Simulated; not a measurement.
Geometry relaxation, with input and output: LiTaO₃ (part 1 of 2)

LiTaO₃ (10 atoms in the cell), computed with DFT, PBE, plane-wave PAW, default files, scalar-relativistic, frozen cores, no spin polarisation.

The structure derives from an entry of the Crystallography Open Database.

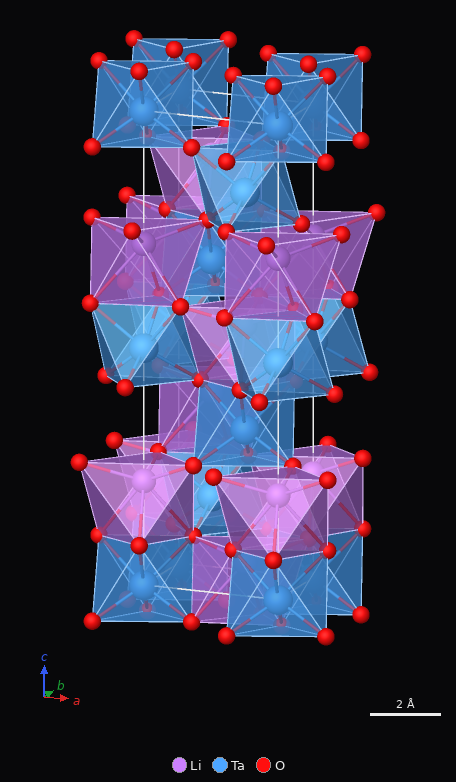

Figure 1. The structure as given in the input (polyhedral view of the cell 3 times as large as that of the calculation, set on its symmetry axes, seen slightly off an axis; polyhedra are completed across the faces of the cell).

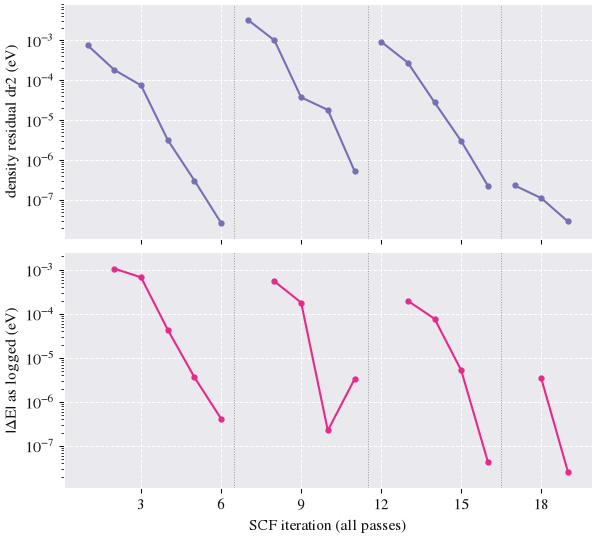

Figure 2. Convergence of the self-consistent field: density residual dr2 and size of the energy change against the SCF iteration. The dotted lines part the SCF passes of the relaxation: geometry steps, rejected trials and re-solves on a re-selected basis. The passes take 6, 5, 5 and 3 iterations.

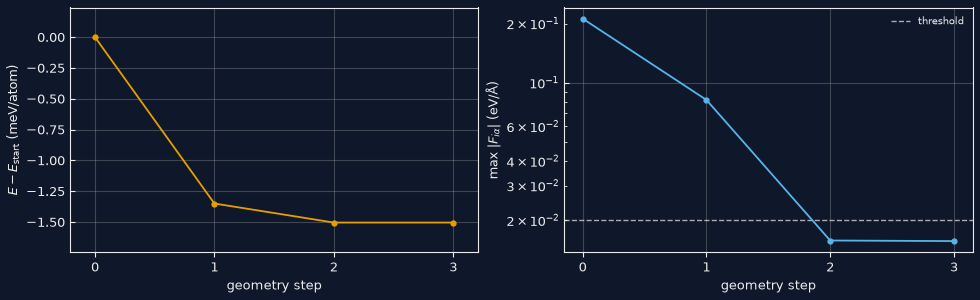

Figure 3. Progress of the relaxation, step by step (the first geometry is step 0 here and step 1 in the log).

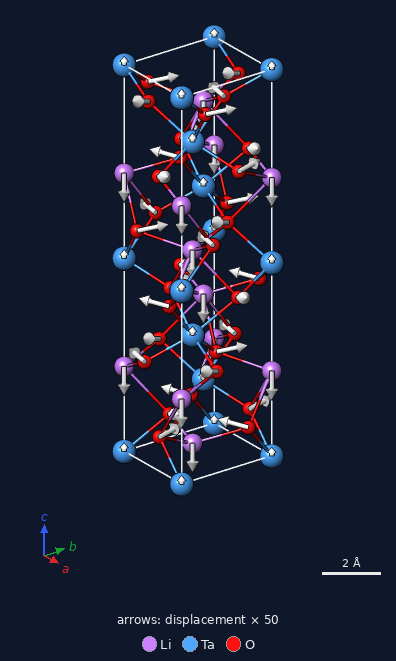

Figure 4. The starting structure with the displacements as white arrows, magnified 50 times (ball-and-stick view of the cell 3 times as large as that of the calculation, set on its symmetry axes, seen slightly off an axis). The energy falls by 1.5 meV per atom in 3 geometry steps. Largest force component: 0.21 eV/Å at the start, 0.016 eV/Å at the end. The largest moves, 0.023 Å, are those of O5, O6, O7, O8, O9 and O10. By element the largest moves are O 0.023 Å, Li 0.021 Å, Ta 0.007 Å. The cell doesn't change. Among the contacts that change: Li1–O5 2.307 → 2.292 Å, Li1–O10 2.041 → 2.028 Å, Ta3–O5 1.910 → 1.920 Å, Ta3–O10 2.072 → 2.076 Å. The space group stays R3c (No. 161). (Atoms are counted from 1 in the order of the input.)

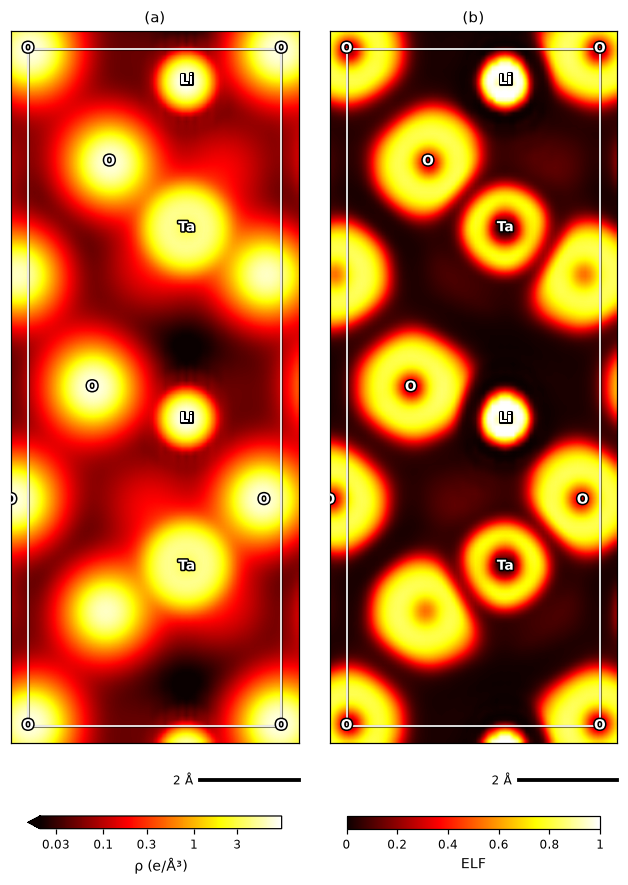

Figure 5. (a) valence electron density; (b) electron localisation function on the (100) plane of the conventional cell. Atoms in the plane: Li, Ta and O. Li–O (2.03 Å): the density is about 0.3 e/Å³ at the midpoint; the ELF is about 0.55 at the midpoint. Ta–O (2.08 Å): the density is about 0.7 e/Å³ at the midpoint; the ELF peaks at about 0.85 in the valence shell of O, 0.6 Å from its nucleus, and drops to about 0.20 between the two atoms. Li–O (2.29 Å): the density is about 0.18 e/Å³ at the midpoint; the ELF is about 0.40 at the midpoint, which marks a closed-shell, largely ionic contact. Away from the nuclei the density in this plane falls to 0.02 e/Å³ at its lowest. The strong features right at Li and Ta lie inside the PAW spheres (semicore, d or f shells) and say nothing about bonding. The fields are those of the smooth PAW valence density.

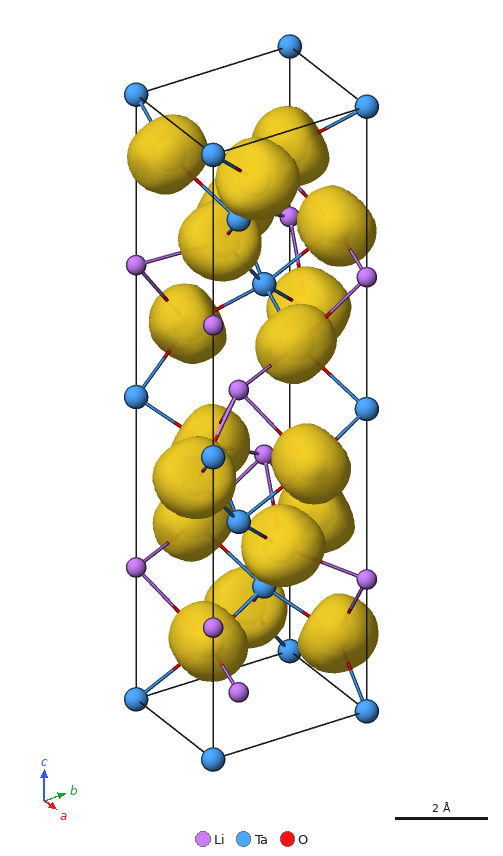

Figure 6. Isosurface of the ELF at 0.7 (yellow), seen slightly off an axis. Core shells and regions of very low density are left out. Sticks mark near contacts. The outline is the cell set on symmetry axes. Profiles from the grid: Ta–O (1.92 Å): the ELF peaks at about 0.80 in the valence shell of O, 0.6 Å from its nucleus, and drops to about 0.25 between the two atoms. Li–O (2.03 Å): the ELF is about 0.55 at the midpoint.

These pictures come from the run below.

### Input file
```yaml
crystal:
  lattice:
    - [2.577, 1.4878316437, 4.5943333333]
    - [-2.577, 1.4878316437, 4.5943333333]
    - [0.0, -2.9756632874, 4.5943333333]
  atoms:
    - { symbol: Li, position: [0.2808, 0.2808, 0.2808] }
    - { symbol: Li, position: [0.7808, 0.7808, 0.7808] }
    - { symbol: Ta, position: [0.0009, 0.0009, 0.0009] }
    - { symbol: Ta, position: [0.5009, 0.5009, 0.5009] }
    - { symbol: O, position: [0.11927, 0.3637, 0.72643] }
    - { symbol: O, position: [0.72643, 0.11927, 0.3637] }
    - { symbol: O, position: [0.3637, 0.72643, 0.11927] }
    - { symbol: O, position: [0.22643, 0.8637, 0.61927] }
    - { symbol: O, position: [0.8637, 0.61927, 0.22643] }
    - { symbol: O, position: [0.61927, 0.22643, 0.8637] }
kpoints:
  mp_grid: { grid: [5, 5, 5] }
scf:
  occupations: { method: fermi_dirac, width: 0.02 }
hamiltonian:
  xc: pbe
  pseudopotentials: { kind: paw, frozen_core: stored }
output:
  forces: true
  stress: true
  populations: true
  efg: { quadrupole_moments_barn: { Li: -0.0401, Ta: 3.17, O: -0.02558 } }
  write_density: true
  write_potential: true
  elf: true
  volumetric_format: npy
relax:
  f_tol: 0.02
  max_steps: 60
```

Run as:
```bash
dft run input.yaml --threads 1 --pin off --max-ram 3072MiB --backend cpu --events-out ev --progress --plain --runs-dir out
```

### The program's output
```
Warning: output.stress: scf.convergence.dr2_threshold = 1e-7 eV (the SCF's general default) is looser than the 1e-9 eV advised for a printed stress (1e-10 eV for each atom of the cell: 10). What an SCF threshold leaves in a stress goes as its square root, and in the free energy as the threshold itself, and one threshold admits the most on a small cell: of the crystals measured, under no hybrid functional and no lock of the moments, on runs that ended without the residual-converged pass, on stresses that held no estimate of that error, the worst erred by over 100 MPa in a component at 1e-7 eV an atom and by under 5 at 1e-10. Every solve of this run answers to scf.convergence.dr2_threshold, and the tensor of one is reported: a single SCF on the reported geometry and on this run's grids (its basis.xc_grid and basis.ecutrho_ratio typed), with scf.convergence.dr2_threshold at 1e-9 eV or tighter, prints it and tightens no other solve. Else set scf.convergence.dr2_threshold to 1e-9 eV or tighter. The threshold is an SCF's pass mark: one that does not reach it within its budget of iterations ends unconverged, or closes short of it on a stop that the run arms, and scf.convergence.dr2_threshold's page says what that costs each kind of run
Ta: output.efg is read without spin–orbit coupling, which moves field gradients at and beside such atoms by some per cent and up to a factor of two; PAW files take it under magnetization.noncollinear and magnetization.spin_orbit
Engine: dft, x86_64-unknown-linux-gnu
Pseudopotentials: kind: paw
Pseudopotential: Li, paw, valence charge 3, recommended cutoff 420 eV (normal), Li.paw
Pseudopotential: Ta, paw, valence charge 13, recommended cutoff 420 eV (normal), Ta.paw
Pseudopotential: O, paw, valence charge 6, recommended cutoff 420 eV (normal), O.paw
Functional definition: PBE
  parameter kappa = 0.804
  parameter beta = 0.06672455060314922
  exchange = pbe_x(kappa = kappa, mu = beta*pi^2/3)
  correlation = pbe_c(beta = beta)
Crystal: 10 atoms, lattice volume = 105.692 Å³
Basis set: ecut = 420 eV, 2079 PW (Γ), exchange–correlation on 80×80×80 points (8 copies of the dense FFT grid, shifted against one another)
Bands: 44, of which v1, the nominal top of the filled ones, is band 34 counted from 1 (33 counted from 0)
Symmetry: 6 space group operations
Space group: R3c (ITA 161), of the structure as read, at distance tolerance 4.7e-5 Å
k-points: 19 of 125 (time reversal used)
Non-local potential: Li, projectors of the file, l = 0: 3, l = 1: 2, l = 2: 1
Non-local potential: Ta, projectors of the file, l = 0: 3, l = 1: 2, l = 2: 2, l = 3: 1
Non-local potential: O, projectors of the file, l = 0: 2, l = 1: 2, l = 2: 1
PAW form: soft (Blöchl's): semilocal exchange-correlation on the pseudo side does not see the compensation charge
PAW one-centre angular grid: Li, 110 points (default); XC on 64 Gauss nodes
PAW one-centre angular grid: Ta, 590 points (default); XC on 64 Gauss nodes
PAW one-centre angular grid: O, 110 points (default); XC on 64 Gauss nodes
Initial density: superposition of atomic densities (neutral atoms: chi_scale 0, normalization atom), corrected by the library's trained network
Initial wavefunctions: pseudopotential atomic-orbital guess
Functional: x = pbe(κ = 0.804, μ = 0.2195149727645171), c = pbe(β = 0.06672455060314922)
SCF iter   1: F=—  HF=-23690.729209 eV  |F-HF|=—  |Δ(HF+E_count)|=         —  Δρ=1.40e-3  dr2=7.47e-4  ethr=1.77e-3  ⟨swp⟩=6.5  Hψ=3539  notcnv=0  defer=1
preconditioner: auto → Resta (q_TF=auto, 2.535 Å⁻¹)  ε∞=5.0  [insulator: Δε(μ)=3.904 eV  Ē_g=12.556 eV  σ=0.020 eV  W_gap=1.00  n_scr=26 (ndim 8)  ℏωp=25.0 eV  f_vac=0.018  D(μ)=0.00/eV (n_scr^D=0)  ε∞_Penn≈5.0]
SCF iter   2: F=—  HF=-23690.730268 eV  |F-HF|=—  |Δ(HF+E_count)|=   1.06e-3  Δρ=7.75e-4  dr2=1.81e-4  ethr=1.10e-6  ⟨swp⟩=2.0  Hψ=1665  notcnv=0  defer=65
SCF iter   3: F=—  HF=-23690.730939 eV  |F-HF|=—  |Δ(HF+E_count)|=   6.71e-4  Δρ=3.25e-4  dr2=7.41e-5  ethr=2.66e-7  ⟨swp⟩=2.0  Hψ=1243  notcnv=0  defer=65
iter 4 did not close the SCF: its close was put off for the readings that it lacked (scf_convergence_deferred on its scf_iter line)
SCF iter   4: F=-23690.730986 eV  HF=-23690.730982 eV  |F-HF|=3.31e-6  |Δ(HF+E_count)|=   4.32e-5  Δρ=6.26e-5  dr2=3.16e-6  ethr=1.09e-7  ⟨swp⟩=2.1  Hψ=1076  notcnv=0  defer=65
iter 5 did not close the SCF: its close was put off for the readings that it lacked (scf_convergence_deferred on its scf_iter line)
SCF iter   5: F=-23690.730986 eV  HF=-23690.730986 eV  |F-HF|=3.78e-7  |Δ(HF+E_count)|=   3.60e-6  Δρ=1.78e-5  dr2=3.04e-7  ethr=4.65e-9  ⟨swp⟩=2.0  Hψ=1221  notcnv=0  defer=65
SCF iter   6: F=-23690.730986 eV  HF=-23690.730986 eV  |F-HF|=3.50e-8  |Δ(HF+E_count)|=   4.12e-7  Δρ=5.33e-6  dr2=2.62e-8  ethr=4.48e-10  ⟨swp⟩=6.0  Hψ=5017  notcnv=0
SCF 1 converged in 6 iterations: F = -23690.730986 eV  dr2 = 2.62e-8
  greatest PAW one-centre occupation: 1.000 electrons in one spin orbital (limit 2), on the Li atom at site 1 (counted from 0), in its partial waves of l = 0
relax step   1: F+E_penalty+E_count = -23690.73098649 eV  Δ(F+E_penalty+E_count) = +0.000e0 eV  max|allowed force component| = 2.119e-1 eV/Å  Δτ_max = 0.0000 Å  (6 SCF iters, dr2 threshold 1.00e-5 eV, accepted)
Initial density: handed on by an earlier stage of this run
Initial wavefunctions: those handed on with the density
iter 1 solved again at ethr=4.53e-6 eV; its pass at ethr=3.10e-3 eV (dr2=3.08e-3 eV) is discarded
SCF iter   1: F=—  HF=-23690.745205 eV  |F-HF|=—  |Δ(HF+E_count)|=         —  Δρ=1.84e-3  dr2=3.28e-3  ethr=4.53e-6  ⟨swp⟩=2.0  Hψ=2539  notcnv=0  defer=68
preconditioner: auto → Resta (q_TF=auto, 2.535 Å⁻¹)  ε∞=5.0  [insulator: Δε(μ)=3.911 eV  Ē_g=12.514 eV  σ=0.020 eV  W_gap=1.00  n_scr=26 (ndim 8)  ℏωp=25.0 eV  f_vac=0.019  D(μ)=0.00/eV (n_scr^D=0)  ε∞_Penn≈5.0]
SCF iter   2: F=—  HF=-23690.744662 eV  |F-HF|=—  |Δ(HF+E_count)|=   5.43e-4  Δρ=9.84e-4  dr2=1.00e-3  ethr=4.53e-6  ⟨swp⟩=1.9  Hψ=1074  notcnv=0  defer=68
SCF iter   3: F=—  HF=-23690.744483 eV  |F-HF|=—  |Δ(HF+E_count)|=   1.79e-4  Δρ=1.81e-4  dr2=3.71e-5  ethr=1.47e-6  ⟨swp⟩=2.0  Hψ=1110  notcnv=0  defer=68
SCF iter   4: F=—  HF=-23690.744483 eV  |F-HF|=—  |Δ(HF+E_count)|=   2.23e-7  Δρ=1.42e-4  dr2=1.80e-5  ethr=5.46e-8  ⟨swp⟩=2.0  Hψ=1216  notcnv=0  defer=68
SCF iter   5: F=-23690.744480 eV  HF=-23690.744480 eV  |F-HF|=1.71e-7  |Δ(HF+E_count)|=   3.26e-6  Δρ=2.38e-5  dr2=5.30e-7  ethr=4.13e-9  ⟨swp⟩=7.9  Hψ=5776  notcnv=0
SCF 2 converged in 5 iterations: F = -23690.744480 eV  dr2 = 5.30e-7
relax step   2: F+E_penalty+E_count = -23690.74447984 eV  Δ(F+E_penalty+E_count) = -1.349e-2 eV  max|allowed force component| = 8.182e-2 eV/Å  Δτ_max = 0.0165 Å  (5 SCF iters, dr2 threshold 2.81e-6 eV, accepted)
```

Timing: the run behind this (10 atoms in its input) took 28 s of wall time on one thread of Intel Xeon Platinum 8259CL (Skylake/Cascade Lake), with a peak memory of 0.47 GiB. The host was shared, so the time is rough. The program was a development build.
